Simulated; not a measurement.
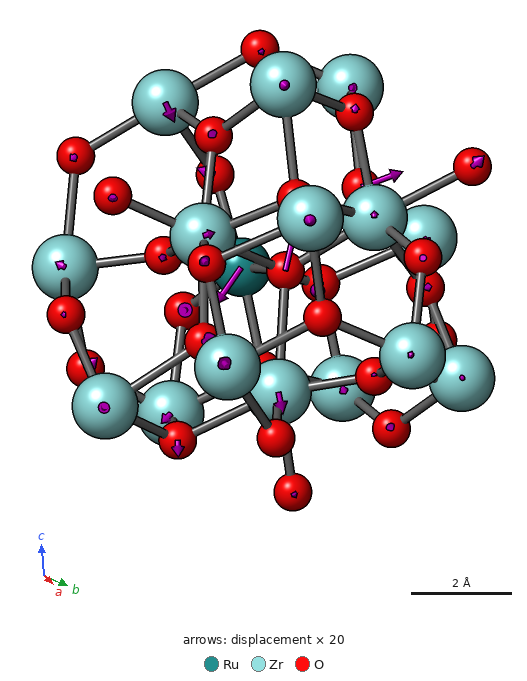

A relaxation of a defect cell of composition Zr₁₅RuO₃₂. The starting structure is drawn; purple arrows show the displacements, 20 times their true length.

A ball-and-stick model of the atoms within 5.0 Å of the atom that moves most (axes of the cell of the calculation), seen slightly off an axis.

Case: Ru on a Zr site (a), charge +0, atoms relaxed at the host's cell, started again with a moment of 2 muB.

All numbers below come from DFT PBE, scalar-relativistic, plane waves, PAW. Set-up: plane-wave cutoff 420 eV; k-point mesh 2 × 2 × 2; occupations gaussian; smearing width 0.01 eV; mesh shifted by (0.5, 0.5, 0.5); collinear spin; atoms relaxed in a fixed cell; force threshold 0.025 eV/Å; at most 45 steps.

### Describe the change and its energy.

The atom that moves furthest is an O atom (0.058 Å along [0 1 3]). By element the largest moves are O 0.058 Å, Ru 0.046 Å, Zr 0.024 Å. The lattice vectors keep their values. Among the contacts that change: O–Zr 2.496 → 2.577 Å, O–Zr 2.381 → 2.424 Å, O–Ru 1.989 → 2.030 Å, O–Zr 2.204 → 2.170 Å. Bond angles that change, for instance: O–Ru–O 146.9° → 151.4°, Ru–O–Zr 124.1° → 127.5°, O–Ru–O 111.1° → 108.2°. The energy falls by 39.9 meV per cell of the calculation in 5 accepted moves (6 points after the start). Largest force component: 0.57 eV/Å at the start, 0.015 eV/Å at the end. The line search rejected the trial step at point 4 of the run, counted from 0. Cost: 9.5 min on 4 threads of Intel(R) Xeon(R) Platinum 8259CL CPU @ 2.50GHz (Skylake/Cascade Lake), with other jobs on the host, peak memory 3.2 GiB.
